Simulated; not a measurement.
**Geometry relaxation of Ba$_{6}$Ti$_{5}$PO$_{18}$ (part 4 of 4)**

The same run, continued: Ba$_{6}$Ti$_{5}$PO$_{18}$ (defect cell, 30 atoms in the cell); DFT PBE, scalar-relativistic, plane waves, PAW, spin-polarised; cutoff 420 eV, 2×2×2 k-mesh, Gaussian smearing of 0.02 eV, collinear spins. The structure derives from a Materials Project entry. It belongs to a series of runs on one base structure; here: P_Ti, charge +0, atoms relaxed at the host's cell.

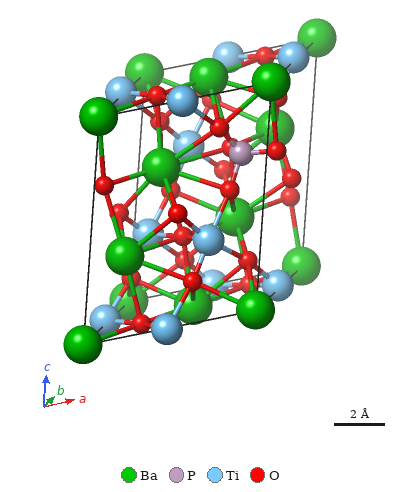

Fig. 1: The geometry at step 17 of the log (ball-and-stick view of the cell of the calculation, seen slightly off an axis).

Trajectory as extended XYZ, continued
```
30
Lattice="3.9725 0.0000 -5.8308 -3.9725 0.0000 -5.8308 0.0000 8.6713 -2.9154" Properties=species:S:1:pos:R:3:forces:R:3 step=9 energy=-59208.96445
Ba   -0.1357    5.7850   -5.6546   -0.0111   0.0121  -0.0085
Ba   -0.0320    2.8735   -2.9239    0.0175  -0.0070   0.0076
Ba   -0.0446    0.0209  -11.6665    0.0010   0.0003  -0.0069
Ba    0.1357    5.7850  -11.4854    0.0111   0.0121  -0.0085
Ba    0.0320    2.8735   -8.7547   -0.0175  -0.0070   0.0076
Ba    0.0446    8.6922   -8.7512   -0.0010   0.0003  -0.0069
P     1.9863    5.7867   -8.1254    0.0000   0.0342   0.0862
Ti    1.9863    2.8830   -5.6828    0.0000  -0.0758   0.0080
Ti   -1.9863    8.6524  -11.5030    0.0000   0.0247   0.0378
Ti   -1.9863    5.7692   -8.6543    0.0000   0.0656  -0.0804
Ti   -1.9863    2.8403   -5.8116    0.0000  -0.0242  -0.0751
Ti    1.9863    8.7668  -11.6406    0.0000   0.0537   0.0202
O     1.9863    7.0875   -7.2547    0.0000  -0.0011  -0.0207
O     1.9863    4.3222   -4.4185    0.0000   0.0279   0.0414
O    -1.9863    1.3738   -7.4177    0.0000  -0.0047  -0.0088
O    -1.9863    7.1697   -7.4577    0.0000  -0.0163  -0.0041
O    -1.9863    4.1251   -4.6011    0.0000   0.0415   0.0315
O     1.9863    1.5083   -7.4662    0.0000  -0.0054  -0.0276
O     1.9863    4.5070   -7.2345    0.0000  -0.0025  -0.0080
O     1.9863    1.4855   -4.4942    0.0000   0.0160  -0.0327
O    -1.9863    7.2275  -10.2510    0.0000   0.0272  -0.0299
O    -1.9863    4.3205   -7.4466    0.0000  -0.0898   0.0947
O    -1.9863    1.4091   -4.5728    0.0000   0.0067  -0.0121
O     1.9863    7.4502  -10.4537    0.0000  -0.0425   0.0115
O     0.5528    5.7875   -8.7886    0.0515  -0.0199  -0.0113
O     0.0408    2.8631   -5.9681    0.0170   0.0128   0.0125
O     0.0389    0.0270   -3.0605   -0.0154  -0.0158  -0.0091
O    -0.5528    5.7875   -2.9578   -0.0515  -0.0199  -0.0113
O    -0.0408    2.8631  -11.7989   -0.0170   0.0128   0.0125
O    -0.0389    0.0270   -8.8913    0.0154  -0.0158  -0.0091
30
Lattice="3.9725 0.0000 -5.8308 -3.9725 0.0000 -5.8308 0.0000 8.6713 -2.9154" Properties=species:S:1:pos:R:3:forces:R:3 step=17 energy=-59208.98142
Ba   -0.1481    5.7992   -5.6675   -0.0089   0.0024  -0.0014
Ba   -0.0304    2.8814   -2.9232   -0.0057   0.0007  -0.0023
Ba   -0.0327    0.0184  -11.6655    0.0136  -0.0088   0.0015
Ba    0.1481    5.7992  -11.4982    0.0089   0.0024  -0.0014
Ba    0.0304    2.8814   -8.7539    0.0057   0.0007  -0.0023
Ba    0.0327    8.6897   -8.7501   -0.0136  -0.0088   0.0015
P     1.9863    5.7899   -8.1241    0.0000  -0.0183  -0.0162
Ti    1.9863    2.8707   -5.6802    0.0000   0.0007  -0.0118
Ti   -1.9863    8.6545  -11.5086    0.0000  -0.0120   0.0006
Ti   -1.9863    5.7530   -8.6876    0.0000   0.0190   0.0114
Ti   -1.9863    2.8784   -5.8399    0.0000   0.0023   0.0134
Ti    1.9863    8.8017  -11.6367    0.0000   0.0126  -0.0196
O     1.9863    7.1020   -7.2734    0.0000   0.0174   0.0103
O     1.9863    4.3336   -4.3822    0.0000  -0.0051  -0.0088
O    -1.9863    1.3679   -7.4226    0.0000   0.0166   0.0200
O    -1.9863    7.1125   -7.4747    0.0000   0.0020  -0.0010
O    -1.9863    4.1115   -4.5807    0.0000  -0.0089  -0.0123
O     1.9863    1.5234   -7.4565    0.0000  -0.0021   0.0039
O     1.9863    4.5246   -7.2127    0.0000   0.0010  -0.0014
O     1.9863    1.4828   -4.4924    0.0000   0.0019  -0.0019
O    -1.9863    7.2300  -10.2715    0.0000  -0.0039  -0.0048
O    -1.9863    4.2771   -7.3817    0.0000  -0.0133   0.0090
O    -1.9863    1.3924   -4.5760    0.0000   0.0122  -0.0066
O     1.9863    7.4590  -10.4699    0.0000  -0.0091   0.0031
O     0.5590    5.7797   -8.7969    0.0132  -0.0018   0.0076
O     0.0617    2.8606   -5.9490   -0.0071  -0.0005   0.0007
O     0.0328    0.0275   -3.0679   -0.0047   0.0016   0.0001
O    -0.5590    5.7797   -2.9661   -0.0132  -0.0018   0.0076
O    -0.0617    2.8606  -11.7798    0.0071  -0.0005   0.0007
O    -0.0328    0.0275   -8.8987    0.0047   0.0016   0.0001
```

Summary

| quantity | value |
| --- | --- |
| outcome | converged |
| electrons treated | 233 |
| free energy | −59208.9814 eV |
| Fermi energy | 12.175 eV |
| gap on the k-point mesh | 0.35 eV |
| net moment of the cell | −1.00 μB |
| integrated absolute moment | 1.16 μB |
| final volume | 401.70 Å³ |
| largest force (length of the vector) at the end | 0.026 eV/Å |
| hardware | 8 threads of Arm Neoverse V1, 24 GiB of memory available, shared host |
| wall time | 6.9 min (CPU time 53 min) |
| peak memory | 2.4 GiB |

Notes

The electronic state found may not be the lowest one. Notes on the run: starting moments were lost or changed.
